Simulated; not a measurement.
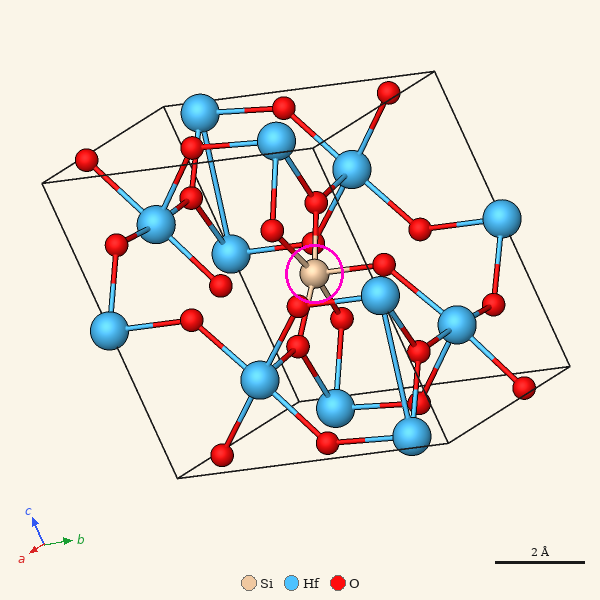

View from a general direction, drawn as a ball-and-stick model. The supercell is drawn as a box. The host is HfO2, in a cell of 24 sites, and the cell is neutral. A ring marks the defect's site.

Q: Identify the point defect.

A: Silicon on a hafnium site (a substitutional impurity). It is bonded to five O in a distorted square pyramidal arrangement at about 1.8 Å. Some metal-metal contacts may not be counted.

The atoms were relaxed in the host's cell with the program, DFT PBEsol, scalar-relativistic, plane waves, PAW.

Time and hardware: the PBEsol relaxation behind this (24 atoms in its input) took 30 s of wall time on 4 threads of AMD EPYC 9R45 (Zen 5), with a peak memory of 1.4 GiB. The machine was shared, and the program was a development build.
